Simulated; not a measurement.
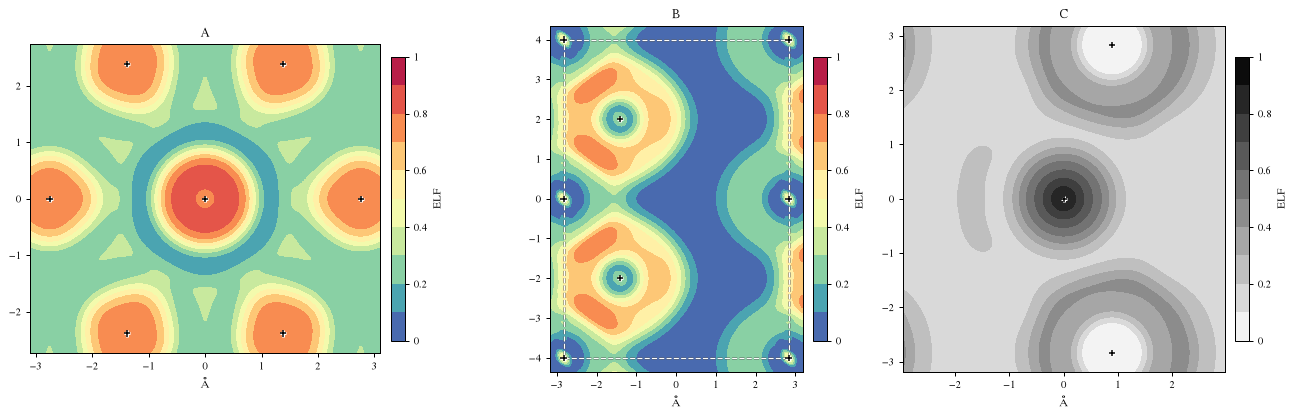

The electron localisation function of 3 systems, each on a plane through atoms (crosses mark nuclei in the plane).

Method: DFT PBEsol, scalar-relativistic, plane waves, PAW.

System 1: GaAs, the (011) plane of the conventional cell. Space group F-43m.

System 2: Ag3Sb, the (110) plane of the conventional cell. Space group Pmm2.

```xyz
4
Lattice="2.9900 0.0000 0.0000 0.0000 4.8200 0.0000 0.0000 0.0000 5.2250" Properties=species:S:1:pos:R:3 pbc="T T T"
Ag    1.4950    0.0000    2.6125
Ag    0.0000    2.4100    1.8287
Ag    1.4950    2.4100    4.3367
Sb    0.0000    0.0000    0.0000
```

System 3: HfRh3, the (111) plane of the conventional cell. Space group Pm-3m; computed without spin polarisation.

```
Hf Rh
1.0
     3.89747    0.00000    0.00000
     0.00000    3.89747    0.00000
     0.00000    0.00000    3.89747
Hf Rh
1 3
Direct
  0.00000 0.00000 0.00000
  0.00000 0.50000 0.50000
  0.50000 0.00000 0.50000
  0.50000 0.50000 0.00000
```

Q: Which map belongs to which system?

A: Panel A is system 3, HfRh3: the plane holds Hf and Rh. Hf–Rh (2.76 Å): the ELF is about 0.25 at the midpoint: no shared electron pair shows on this line. Panel B is system 1, GaAs: the plane holds Ga and As. Ga–As (2.45 Å): the ELF peaks at about 0.80 between the atoms, as expected for a covalent bond. Panel C is system 2, Ag3Sb: the plane holds Ag and Sb. Ag–Sb (2.97 Å): the ELF is about 0.30 at the midpoint: no localised pair shows between them.

Wall times: PBEsol cell relaxation (2 runs, 2 to 4 atoms), 1.8 to 57 s each on 1 to 4 threads; PBEsol single point (4 atoms), 3 min on one thread. They ran on various AMD EPYC and Arm Neoverse processors. Launch command of the longest: `dft run input.yaml --threads 1 --pin off --max-ram 2560MiB --backend cpu --events-out ev --progress --plain --runs-dir out`. The times give a sense of scale, and aren't a controlled comparison. The hosts were shared with other jobs. The program was a development build.
